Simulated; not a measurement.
Ga4As4H2C (slab)

The calculation's input:

```
crystal:
  lattice:
    - [8.1252007246, 0.0, 0.0]
    - [-4.0626003623, 7.0366302384, 0.0]
    - [0.0, 0.0, 22.1463741319]
  atoms:
    - { symbol: As, position: [0.5, 0.0, 0.3612329473] }
    - { symbol: As, position: [0.5, 0.5, 0.3612329473] }
    - { symbol: As, position: [0.0, 0.0, 0.3612329473] }
    - { symbol: As, position: [0.0, 0.5, 0.3612329473] }
    - { symbol: Ga, position: [0.1666666667, 0.8333333333, 0.398678121] }
    - { symbol: Ga, position: [0.1666666667, 0.3333333333, 0.398678121] }
    - { symbol: Ga, position: [0.6666666667, 0.8333333333, 0.398678121] }
    - { symbol: Ga, position: [0.6666666667, 0.3333333333, 0.398678121] }
    - { symbol: As, position: [0.6666666667, 0.8333333333, 0.5230419062] }
    - { symbol: As, position: [0.6666666667, 0.3333333333, 0.5230419062] }
    - { symbol: As, position: [0.1666666667, 0.8333333333, 0.5230419062] }
    - { symbol: As, position: [0.1666666667, 0.3333333333, 0.5230419062] }
    - { symbol: Ga, position: [0.3333333333, 0.6666666667, 0.5459189073] }
    - { symbol: Ga, position: [0.3333333333, 0.1666666667, 0.5459189073] }
    - { symbol: Ga, position: [0.8333333333, 0.6666666667, 0.5459189073] }
    - { symbol: Ga, position: [0.8333333333, 0.1666666667, 0.5459189073] }
    - { symbol: C, position: [0.25, 0.25, 0.675059686] }
    - { symbol: C, position: [0.1042316517, 0.2815089547, 0.675059686] }
    - { symbol: H, position: [0.3947707392, 0.3684331607, 0.675059686] }
    - { symbol: H, position: [0.2249510375, 0.1056954435, 0.675059686] }
    - { symbol: H, position: [-0.0405225089, 0.1630939222, 0.675059686] }
    - { symbol: H, position: [0.1292832231, 0.4258269139, 0.675059686] }
basis:
  ecutwfc: 420
kpoints:
  mp_grid: { grid: [2, 2, 1] }
hamiltonian:
  xc: pbe
scf:
  occupations: { method: gaussian, width: 0.05 }
output:
  forces: true
  eigenvalues: true
  write_density: true
  write_potential: true
  elf: true
  volumetric_format: npy
relax:
  adjacent_minimum: "off"
  f_tol: 0.04
  max_steps: 100
  constraints: [{ sites: [0, 1, 2, 3, 4, 5, 6, 7] }]
efield:
  axis: 3
  dipole_correction: true
  ramp_width: 0.04
```

Run with:

```sh
dft run input.yaml --threads 4 --pin off --max-ram 10240MiB --backend cpu --events-out ev --progress --plain --runs-dir out
```

The fields are those of the run's last geometry, not of the input's.

Level of theory: DFT PBE, scalar-relativistic, plane waves, PAW.

### Predict the valence pseudo-density and electron localisation function between the atoms.

Ga–As (2.41 Å): the density is about 0.52 e/Å³ at the midpoint; the ELF peaks at about 0.75 between the atoms.
Ga–As (2.49 Å): the density is about 0.46 e/Å³ at the midpoint; the ELF is about 0.70 at the midpoint.
Ga–As (2.75 Å): ρ is about 0.31 e/Å³ halfway, with its minimum of 0.23 e/Å³ about 1.2 Å from Ga; the ELF is about 0.60 at the midpoint.

### Metal or insulator at this level of theory?

It has no gap at the Fermi level at this level of theory.

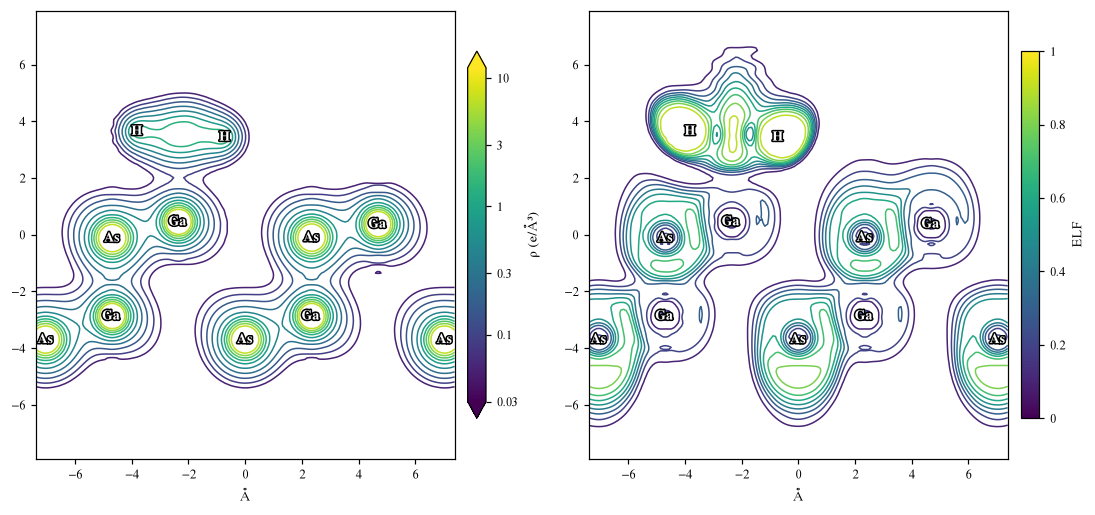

Computed valence pseudo-density and electron localisation function on the (110) plane of the calculation cell, a cut from vacuum to vacuum, in this order. Atoms just off the plane (C, 0.4 Å away) can leave unmarked features too.

In a PAW calculation such maps are meaningful between the atoms, not at the nuclei.

The PBE relaxation behind this (22 atoms in its input) needed 7.5 min of wall time on 4 threads of Intel Xeon Platinum 8488C (Sapphire Rapids), with a peak memory of 3.6 GiB. The host was shared with other jobs. The program was a development build.
